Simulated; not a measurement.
## Run report: Ag12I, geometry relaxation (part 1 of 2)

The run: geometry relaxation of Ag12I (slab, 13 atoms in the cell). Method and program: DFT PBE+D3(BJ), scalar-relativistic, plane waves, PAW, no spin polarisation.

The structure derives from an entry of the Crystallography Open Database. The input holds or restrains some coordinates. Figures and captions count atoms from 1; the log counts them from 0 in places.

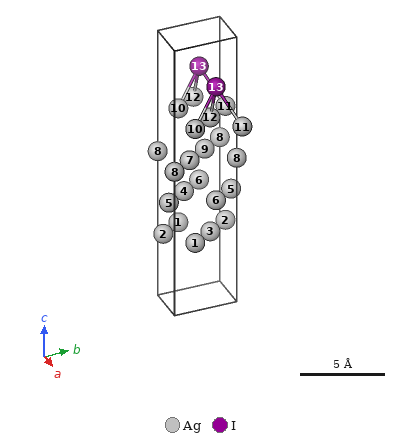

The input geometry (ball-and-stick view of the cell of the calculation, with the vacuum cut short, seen slightly off an axis; atoms are numbered from 1 in the order of the input). An atom can appear more than once, as a periodic image.

Summary:

- outcome: converged under the restraints of the input
- electrons treated: 245
- free energy: −98604.5130 eV
- work function, top face: 4.96 eV
- work function, bottom face: 4.39 eV
- Fermi energy: 4.121 eV
- gap on the k-point mesh: none (metallic)
- final volume: 561.60 Å³
- work function (upper face): 4.96 eV
- largest force (length of the vector) at the end, held atoms and coordinates included: 0.115 eV/Å
- hardware: 4 threads of Intel Xeon (Sapphire Rapids), 64 GiB of memory available, shared host
- wall time: 40 s (CPU time 2.6 min)
- peak memory: 2 GiB

Notes:

Warnings of the run: the exchange-correlation potential is rough where the density is thin. The cell holds an odd number of electrons but the run has no spin polarisation.

The input:
```yaml
crystal:
  lattice:
    - [4.9888483875, 0.0, 0.0]
    - [-2.4944241938, 4.3204694392, 0.0]
    - [0.0, 0.0, 26.0552970503]
  atoms:
    - { symbol: Ag, position: [0.0, 0.3333333333, 0.3262292494] }
    - { symbol: Ag, position: [0.3333333333, 0.0, 0.3262292494] }
    - { symbol: Ag, position: [0.6666666667, 0.6666666667, 0.3262292494] }
    - { symbol: Ag, position: [0.3333333333, 0.3333333333, 0.4164898087] }
    - { symbol: Ag, position: [0.6666666667, 0.0, 0.4164898087] }
    - { symbol: Ag, position: [0.0, 0.6666666667, 0.4164898087] }
    - { symbol: Ag, position: [0.6666666667, 0.3333333333, 0.5061894409] }
    - { symbol: Ag, position: [0.0, 0.0, 0.5061894409] }
    - { symbol: Ag, position: [0.3333333333, 0.6666666667, 0.5061894409] }
    - { symbol: Ag, position: [0.0, 0.3333333333, 0.5967823538] }
    - { symbol: Ag, position: [0.3333333333, 0.0, 0.5967823538] }
    - { symbol: Ag, position: [0.6666666667, 0.6666666667, 0.5967823538] }
    - { symbol: I, position: [0.0, 0.6666666667, 0.6858237489] }
basis:
  ecutwfc: 420
kpoints:
  mp_grid: { grid: [6, 6, 1] }
hamiltonian:
  xc: pbe
  dispersion: d3bj
scf:
  occupations: { method: gaussian, width: 0.1 }
output:
  forces: true
  eigenvalues: true
  write_density: true
  write_potential: true
  elf: true
  volumetric_format: npy
relax:
  adjacent_minimum: "off"
  f_tol: 0.03
  max_steps: 70
  constraints: [{ sites: [0, 1, 2, 3, 4, 5] }]
efield:
  axis: 3
  dipole_correction: true
```

Launch command:
```bash
dft run input.yaml --threads 4 --pin off --max-ram 10240MiB --backend cpu --events-out ev --progress --plain --runs-dir out
```

The program's output:
```
Engine: dft, x86_64-unknown-linux-gnu
Pseudopotentials: kind: paw
Pseudopotential: Ag, paw, valence charge 19, recommended cutoff 420 eV (normal), Ag.paw
Pseudopotential: I, paw, valence charge 17, recommended cutoff 420 eV (normal), I.paw
Functional definition: PBE
  parameter kappa = 0.804
  parameter beta = 0.06672455060314922
  exchange = pbe_x(kappa = kappa, mu = beta*pi^2/3)
  correlation = pbe_c(beta = beta)
Crystal: 13 atoms, lattice volume = 561.600 Å³
Basis set: ecut = 420 eV, 11013 PW (Γ), exchange–correlation on 72×72×360 points (8 copies of the dense FFT grid, shifted against one another)
Bands: 147, of which v1, the nominal top of the filled ones, is band 123 counted from 1 (122 counted from 0)
Symmetry: 6 space group operations
Space group: P31m (ITA 157), of the structure as read, at distance tolerance 8.3e-5 Å
k-points: 7 of 36 (time reversal used)
Non-local potential: Ag, projectors of the file, l = 0: 3, l = 1: 2, l = 2: 2, l = 3: 1
Non-local potential: I, projectors of the file, l = 0: 2, l = 1: 2, l = 2: 2, l = 3: 2
PAW form: soft (Blöchl's): semilocal exchange-correlation on the pseudo side does not see the compensation charge
PAW one-centre angular grid: Ag, 590 points (default); XC on 64 Gauss nodes
PAW one-centre angular grid: I, 590 points (default); XC on 64 Gauss nodes
Initial density: superposition of atomic densities (neutral atoms: chi_scale 0, normalization atom), corrected by the library's trained network
Initial wavefunctions: pseudopotential atomic-orbital guess
Functional: x = pbe(κ = 0.804, μ = 0.2195149727645171), c = pbe(β = 0.06672455060314922)
SCF iter   1: F=—  HF=-98604.501149 eV  |F-HF|=—  |Δ(HF+E_count)|=         —  Δρ=1.88e-3  dr2=2.92e-1  ethr=1.77e-3  p=-0.097 e·Å  D=-3.12e-2 V/Å  ΔV_dip=0.81 eV  dr2_dipole=1.17e-1  V_vac-E_F(+/−)=5.21/4.40 eV  ⟨swp⟩=7.1  Hψ=4200  notcnv=0  defer=57
efield: sawtooth ramp at fractional position 0.9560 (placed from the atoms, in the widest stretch of the axis that holds none; the zero of the levels goes with the place), width 0.1000; the density the first Hamiltonian is built on has a dipole p = -0.097 e·Å; the dipole correction subtracts the counter field D = -3.12e-2 V/Å, which shifts the + side's vacuum level by +0.81 eV against the − side's; the planar-averaged density in the ramp window peaks in size at 9.3e-6 e/Å³
preconditioner: auto → LDOS  [insulator: Δε(μ)=0.147 eV  Ē_g=9.462 eV  σ=0.100 eV  W_gap=0.53  n_scr=108 (ndim 8)  ℏωp=18.5 eV  f_vac=0.550  D(μ)=2.16/eV (n_scr^D=6)  ε∞_Penn≈4.8  β→1.0]
SCF iter   2: F=—  HF=-98604.507952 eV  |F-HF|=—  |Δ(HF+E_count)|=   6.80e-3  Δρ=2.19e-3  dr2=1.18e-1  ethr=1.19e-4  p=-0.056 e·Å  D=-1.81e-2 V/Å  ΔV_dip=0.47 eV  dr2_dipole=2.30e-2  V_vac-E_F(+/−)=4.86/4.39 eV  ⟨swp⟩=2.1  Hψ=1635  notcnv=0  defer=105
SCF iter   3: F=—  HF=-98604.494985 eV  |F-HF|=—  |Δ(HF+E_count)|=   1.30e-2  Δρ=3.59e-4  dr2=1.30e-3  ethr=4.82e-5  p=-0.060 e·Å  D=-1.92e-2 V/Å  ΔV_dip=0.50 eV  dr2_dipole=3.99e-4  V_vac-E_F(+/−)=4.91/4.41 eV  ⟨swp⟩=2.1  Hψ=1312  notcnv=0  defer=105
SCF iter   4: F=—  HF=-98604.494732 eV  |F-HF|=—  |Δ(HF+E_count)|=   2.53e-4  Δρ=1.56e-4  dr2=2.11e-4  ethr=5.31e-7  p=-0.063 e·Å  D=-2.04e-2 V/Å  ΔV_dip=0.53 eV  dr2_dipole=1.06e-5  V_vac-E_F(+/−)=4.93/4.40 eV  ⟨swp⟩=2.7  Hψ=1896  notcnv=0  defer=101
SCF iter   5: F=—  HF=-98604.494746 eV  |F-HF|=—  |Δ(HF+E_count)|=   1.48e-5  Δρ=6.12e-5  dr2=2.79e-5  ethr=8.62e-8  p=-0.063 e·Å  D=-2.04e-2 V/Å  ΔV_dip=0.53 eV  dr2_dipole=5.31e-6  V_vac-E_F(+/−)=4.93/4.40 eV  ⟨swp⟩=2.1  Hψ=1498  notcnv=0  defer=93
SCF iter   6: F=-98604.494742 eV  HF=-98604.494748 eV  |F-HF|=5.68e-6  |Δ(HF+E_count)|=   1.44e-6  Δρ=2.30e-5  dr2=5.71e-6  ethr=9.18e-9  p=-0.064 e·Å  D=-2.06e-2 V/Å  ΔV_dip=0.54 eV  dr2_dipole=2.64e-6  V_vac-E_F(+/−)=4.93/4.39 eV  ⟨swp⟩=20.6  Hψ=11315  notcnv=0
SCF 1 converged in 6 iterations: F = -98604.494742 eV  dr2 = 5.71e-6
  greatest PAW one-centre occupation: 1.000 electrons in one spin orbital (limit 2), on the Ag atom at site 8 (counted from 0), in its partial waves of l = 0
relax step   1: F+E_penalty+E_count = -98604.49474211 eV  Δ(F+E_penalty+E_count) = +0.000e0 eV  max|allowed force component| = 2.755e-1 eV/Å  Δτ_max = 0.0000 Å  (6 SCF iters, dr2 threshold 2.25e-5 eV, accepted)
Initial density: handed on by an earlier stage of this run
Initial wavefunctions: those handed on with the density
iter 1 solved again at ethr=2.47e-6 eV; its pass at ethr=3.10e-3 eV (dr2=6.05e-3 eV) is discarded
SCF iter   1: F=—  HF=-98604.507320 eV  |F-HF|=—  |Δ(HF+E_count)|=         —  Δρ=1.15e-3  dr2=5.71e-3  ethr=2.47e-6  p=-0.064 e·Å  D=-2.06e-2 V/Å  ΔV_dip=0.54 eV  dr2_dipole=7.22e-4  V_vac-E_F(+/−)=4.93/4.39 eV  ⟨swp⟩=3.0  Hψ=3642  notcnv=0  defer=126
efield: sawtooth ramp at fractional position 0.9560 (handed on by an earlier solve), width 0.1000; the density the first Hamiltonian is built on has a dipole p = -0.064 e·Å; the dipole correction subtracts the counter field D = -2.06e-2 V/Å, which shifts the + side's vacuum level by +0.54 eV against the − side's; the planar-averaged density in the ramp window peaks in size at 3.2e-6 e/Å³
preconditioner: auto → LDOS  [metal: Δε(μ)=0.116 eV  Ē_g=9.416 eV  σ=0.100 eV  W_gap=0.46  n_scr=108 (ndim 8)  ℏωp=18.5 eV  f_vac=0.552  D(μ)=2.41/eV (n_scr^D=6)  β→1.0]
SCF iter   2: F=—  HF=-98604.507972 eV  |F-HF|=—  |Δ(HF+E_count)|=   6.52e-4  Δρ=6.34e-4  dr2=4.38e-3  ethr=2.33e-6  p=-0.070 e·Å  D=-2.25e-2 V/Å  ΔV_dip=0.58 eV  dr2_dipole=4.82e-5  V_vac-E_F(+/−)=4.98/4.39 eV  ⟨swp⟩=2.0  Hψ=1632  notcnv=0  defer=126
SCF iter   3: F=—  HF=-98604.506631 eV  |F-HF|=—  |Δ(HF+E_count)|=   1.34e-3  Δρ=2.05e-4  dr2=4.82e-4  ethr=1.79e-6  p=-0.070 e·Å  D=-2.24e-2 V/Å  ΔV_dip=0.58 eV  dr2_dipole=4.99e-6  V_vac-E_F(+/−)=4.97/4.39 eV  ⟨swp⟩=2.0  Hψ=1549  notcnv=0  defer=126
SCF iter   4: F=—  HF=-98604.506514 eV  |F-HF|=—  |Δ(HF+E_count)|=   1.17e-4  Δρ=4.39e-5  dr2=9.55e-6  ethr=1.97e-7  p=-0.069 e·Å  D=-2.21e-2 V/Å  ΔV_dip=0.58 eV  dr2_dipole=4.27e-7  V_vac-E_F(+/−)=4.97/4.39 eV  ⟨swp⟩=2.0  Hψ=1425  notcnv=0  defer=126
SCF iter   5: F=-98604.506512 eV  HF=-98604.506512 eV  |F-HF|=9.90e-8  |Δ(HF+E_count)|=   1.28e-6  Δρ=1.16e-5  dr2=7.24e-7  ethr=1.94e-9  p=-0.069 e·Å  D=-2.22e-2 V/Å  ΔV_dip=0.58 eV  dr2_dipole=1.27e-9  V_vac-E_F(+/−)=4.97/4.39 eV  ⟨swp⟩=18.9  Hψ=9187  notcnv=0
SCF 2 converged in 5 iterations: F = -98604.506512 eV  dr2 = 7.24e-7
  Residual-converged pass: ⟨swp⟩=1.1  Hψ=1058  notcnv=0  max |occ|·‖R‖ = 6.9e-9 eV (tolerance 1.0e-8 eV)  dr2=7.24e-7  dr2_onsite=5.64e-8  max |Δocc| = 4.0e-11
relax step   2: F+E_penalty+E_count = -98604.50651216 eV  Δ(F+E_penalty+E_count) = -1.177e-2 eV  max|allowed force component| = 1.213e-1 eV/Å  Δτ_max = 0.0587 Å  (5 SCF iters, dr2 threshold 4.74e-6 eV, accepted)
SCF iter   1: F=—  HF=-98604.513337 eV  |F-HF|=—  |Δ(HF+E_count)|=         —  Δρ=4.62e-4  dr2=7.70e-4  ethr=3.44e-6  p=-0.069 e·Å  D=-2.22e-2 V/Å  ΔV_dip=0.58 eV  dr2_dipole=2.64e-5  V_vac-E_F(+/−)=4.97/4.39 eV  ⟨swp⟩=3.1  Hψ=2418  notcnv=0  defer=126
efield: sawtooth ramp at fractional position 0.9560 (handed on by an earlier solve), width 0.1000; the density the first Hamiltonian is built on has a dipole p = -0.069 e·Å; the dipole correction subtracts the counter field D = -2.22e-2 V/Å, which shifts the + side's vacuum level by +0.58 eV against the − side's; the planar-averaged density in the ramp window peaks in size at 3.1e-6 e/Å³
preconditioner: auto → LDOS  [metal: Δε(μ)=0.118 eV  Ē_g=9.418 eV  σ=0.100 eV  W_gap=0.46  n_scr=108 (ndim 8)  ℏωp=18.5 eV  f_vac=0.551  D(μ)=2.41/eV (n_scr^D=6)  β→1.0]
SCF iter   2: F=—  HF=-98604.513188 eV  |F-HF|=—  |Δ(HF+E_count)|=   1.50e-4  Δρ=3.01e-4  dr2=8.55e-4  ethr=3.14e-7  p=-0.068 e·Å  D=-2.19e-2 V/Å  ΔV_dip=0.57 eV  dr2_dipole=1.76e-5  V_vac-E_F(+/−)=4.96/4.39 eV  ⟨swp⟩=2.3  Hψ=1940  notcnv=0  defer=126
SCF iter   3: F=—  HF=-98604.512988 eV  |F-HF|=—  |Δ(HF+E_count)|=   2.00e-4  Δρ=1.06e-4  dr2=1.23e-4  ethr=3.14e-7  p=-0.068 e·Å  D=-2.18e-2 V/Å  ΔV_dip=0.57 eV  dr2_dipole=6.46e-6  V_vac-E_F(+/−)=4.96/4.39 eV  ⟨swp⟩=2.1  Hψ=1632  notcnv=0  defer=126
SCF iter   4: F=—  HF=-98604.512956 eV  |F-HF|=—  |Δ(HF+E_count)|=   3.13e-5  Δρ=1.88e-5  dr2=2.60e-6  ethr=5.00e-8  p=-0.068 e·Å  D=-2.19e-2 V/Å  ΔV_dip=0.57 eV  dr2_dipole=8.78e-8  V_vac-E_F(+/−)=4.96/4.39 eV  ⟨swp⟩=2.7  Hψ=1430  notcnv=0  defer=126
SCF iter   5: F=-98604.512955 eV  HF=-98604.512956 eV  |F-HF|=1.69e-7  |Δ(HF+E_count)|=   7.32e-7  Δρ=5.88e-6  dr2=2.38e-7  ethr=3.76e-10  p=-0.068 e·Å  D=-2.19e-2 V/Å  ΔV_dip=0.57 eV  dr2_dipole=4.20e-9  V_vac-E_F(+/−)=4.96/4.39 eV  ⟨swp⟩=18.9  Hψ=9042  notcnv=0
SCF 3 converged in 5 iterations: F = -98604.512955 eV  dr2 = 2.38e-7
relax step   3: F+E_penalty+E_count = -98604.51295546 eV  Δ(F+E_penalty+E_count) = -6.443e-3 eV  max|allowed force component| = 7.656e-3 eV/Å  Δτ_max = 0.0208 Å  (5 SCF iters, dr2 threshold 9.20e-7 eV, accepted)
iter 1 solved again at ethr=9.73e-11 eV; its pass at ethr=3.10e-3 eV (dr2=2.38e-7 eV) is discarded
SCF iter   1: F=—  HF=-98604.512964 eV  |F-HF|=—  |Δ(HF+E_count)|=         —  Δρ=5.90e-6  dr2=2.38e-7  ethr=9.73e-11  p=-0.068 e·Å  D=-2.19e-2 V/Å  ΔV_dip=0.57 eV  dr2_dipole=3.95e-9  V_vac-E_F(+/−)=4.96/4.39 eV  ⟨swp⟩=1.0  Hψ=2436  notcnv=0
efield: sawtooth ramp at fractional position 0.9560 (handed on by an earlier solve), width 0.1000; the density the first Hamiltonian is built on has a dipole p = -0.068 e·Å; the dipole correction subtracts the counter field D = -2.19e-2 V/Å, which shifts the + side's vacuum level by +0.57 eV against the − side's; the planar-averaged density in the ramp window peaks in size at 3.1e-6 e/Å³
preconditioner: auto → LDOS  [metal: Δε(μ)=0.117 eV  Ē_g=9.413 eV  σ=0.100 eV  W_gap=0.46  n_scr=108 (ndim 8)  ℏωp=18.5 eV  f_vac=0.551  D(μ)=2.44/eV (n_scr^D=6)  β→1.0]
SCF iter   2: F=—  HF=-98604.512956 eV  |F-HF|=—  |Δ(HF+E_count)|=   8.67e-6  Δρ=9.27e-6  dr2=5.87e-7  ethr=9.73e-11  p=-0.068 e·Å  D=-2.19e-2 V/Å  ΔV_dip=0.57 eV  dr2_dipole=2.39e-9  V_vac-E_F(+/−)=4.96/4.39 eV  ⟨swp⟩=2.3  Hψ=1741  notcnv=0
SCF iter   3: F=-98604.512956 eV  HF=-98604.512956 eV  |F-HF|=4.76e-9  |Δ(HF+E_count)|=   1.27e-7  Δρ=7.11e-7  dr2=5.52e-9  ethr=4.08e-11  p=-0.068 e·Å  D=-2.19e-2 V/Å  ΔV_dip=0.57 eV  dr2_dipole=9.93e-10  V_vac-E_F(+/−)=4.96/4.39 eV  ⟨swp⟩=10.0  Hψ=7354  notcnv=0
SCF 4 converged in 3 iterations: F = -98604.512956 eV  dr2 = 5.52e-9
relax step   4: F+E_penalty+E_count = -98604.51295561 eV  Δ(F+E_penalty+E_count) = -1.565e-7 eV  max|allowed force component| = 7.658e-3 eV/Å  Δτ_max = 0.0000 Å  (3 SCF iters, accepted)
```

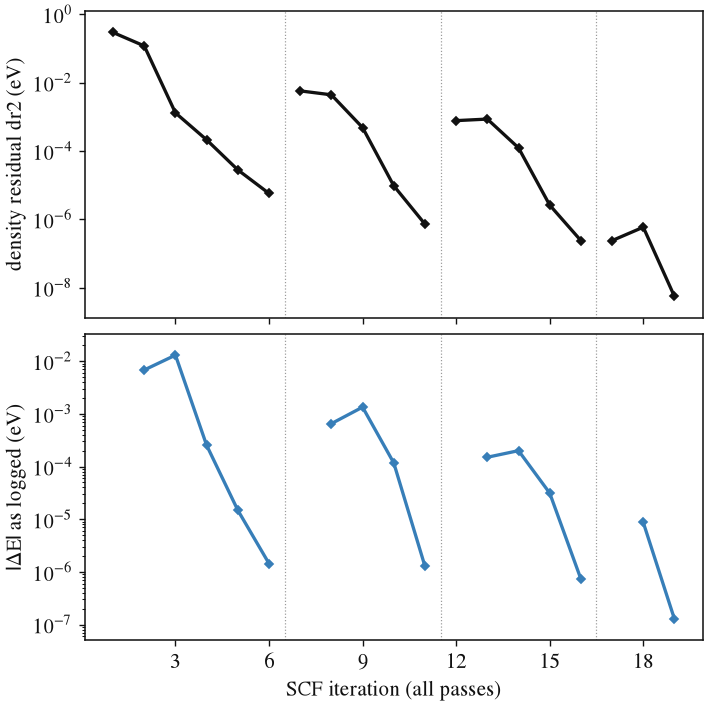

Convergence of the self-consistent field: density residual dr2 and size of the energy change against the SCF iteration. The dotted lines part the SCF passes of the relaxation: geometry steps, rejected trials and re-solves on a re-selected basis. The passes take 6, 5, 5 and 3 iterations.

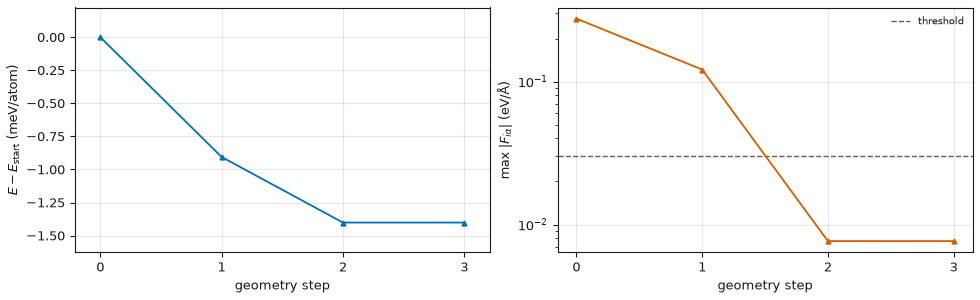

Progress of the restrained relaxation, step by step (the first geometry is step 0 here and step 1 in the log).

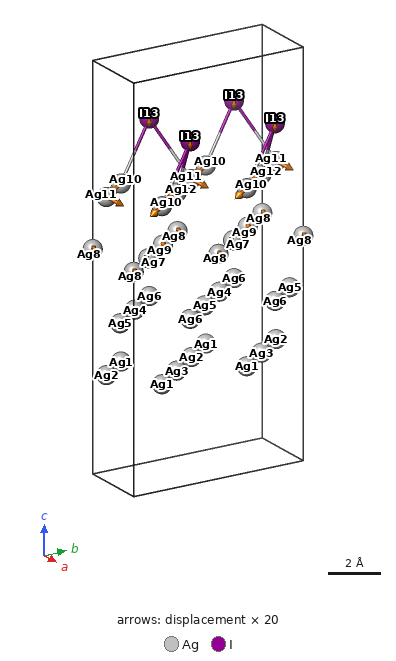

The starting structure with the displacements as orange arrows, magnified 20 times (ball-and-stick view of the 1 × 2 repeat of the cell, with the vacuum cut short, seen slightly off an axis). Over 3 geometry steps the energy falls by 1.4 meV per atom. Largest force component left free by the constraints: 0.28 eV/Å at the start, 0.0077 eV/Å at the end. The largest moves, 0.039 Å, are those of Ag10, Ag11 and Ag12. Largest moves by element: Ag 0.039 Å, I 0.017 Å. The cell doesn't change. Among the contacts that change: Ag10–I13 2.854 → 2.875 Å. (Atoms are counted from 1 in the order of the input.)

```
WARN: The output density's exchange-correlation potential varies sharply where the density is thin. Do not read a vacuum level from v_tot or v_xc, or from such a field of the output density. On a cell that repeats whose density bears no net charge and no dipole along the vacuum's axis use v_es (v_loc + v_h of the components); under efield.dipole_correction with no amplitude use v_es + v_field, which holds any external_charges[].barrier, or the levels of the report's work_function block, which leave it out; under a non-zero efield.amplitude the vacuum is tilted and has no level; on a cell that repeats and bears such a dipole with no correction it is tilted too, and efield.dipole_correction with no amplitude gives each side of its ramp a level where efield: is served; in a cell that repeats whose density bears a net charge (total_charge, or a fill off its count) it is curved and has none; of a slab under crystal.periodic whose density bears no net charge use v_es, which has a level on each side, short of where the two are joined; of another it falls or rises all the way out and has none; of a slab beside external_charges read slab_vacuum_level instead, which it has where they leave it neutral. The grid or the basis barely resolves most such structure, and the values can differ between equally converged runs; as a rule a tighter scf.convergence.dr2_threshold does not remove it. Where the density itself ripples (under the LDA too) a higher basis.ecutwfc lessens it. The files hold the spikes' plane waves up to the density's cutoff. Files: v_tot_of_output_density and the like, and their columns of v_z.tsv (output.write_potential); v_xc_of_output_density and the like, and their columns of v_comp_z.tsv (output.write_potential_components). Measured: with its Gaussian average of σ = 0.25 Å subtracted twice, the exchange-correlation potential is over 0.1 eV at 166 of the grid points where the equally averaged density (valence and model cores) is under 1e-3 e/Å³, and 0.257 eV at the most among them, at an averaged density of 9.0e-4 e/Å³. The input density's (outcome.potential() and, of a run that writes arrays, v_tot and v_xc) is over 0.1 eV, so measured, at 162 points of its own thin density, 0.256 eV at the most. See output.write_potential in the manual, Limitations
SCF converged after 3 iterations
Free energy (F): -98604.512956 eV
Harris-Foulkes:  -98604.512956 eV  (|F-HF|=4.76e-9)
Internal energy: -98604.500778 eV  (E = F + TS)
E sigma→0 (E₀):  -98604.506867 eV
Entropy (-TS):   -0.012177 eV (-0.937 meV/atom)
Fermi energy:    4.120506 eV
Dipole field:    D = -0.021939 V/Å  (p = -0.068091 e·Å, saw-weighted, corrected)
Work function:   Φ+ = 4.9610 eV   Φ− = 4.3893 eV
Levels:          The Fermi level and band energies are counted from a zero that moves with the ramp; work functions are not
--- Per-component energies (eV) ---
  E_band       = -6213.945572
  E_kinetic    = 6520.256927
  E_local      = -434733.092780  (includes V_loc(G=0)·N_el)
  E_nonlocal   = 870.479967
  E_hartree    = 214718.261160
  E_xc         = -2345.815764
  E_vxc        = -2946.296896  (∫ρ·V_xc dr)
  E_paw        = -51642.189480  (= ΣΔE_a)
  E_vpaw       = -5357.712969  (= ΣTr[D̂ρ^β])
  E_aug_tail   = 0.003807  (compensation charges beyond the density's cutoff)
  E_efield     = 0.000747  (sawtooth field / dipole correction)
  E_vefield    = -4.085063  (∫n·V_field dr)
  E_ewald      = 168013.565980
  E_disp       = -5.971343  (pairwise vdW)
  E_smearing   = -0.012177  (= −TS)
  E_closure    = 0.000000  (closes the sum)
  Σ components = -98604.512956   (vs F -98604.512956, Δ=0.00e0)
```
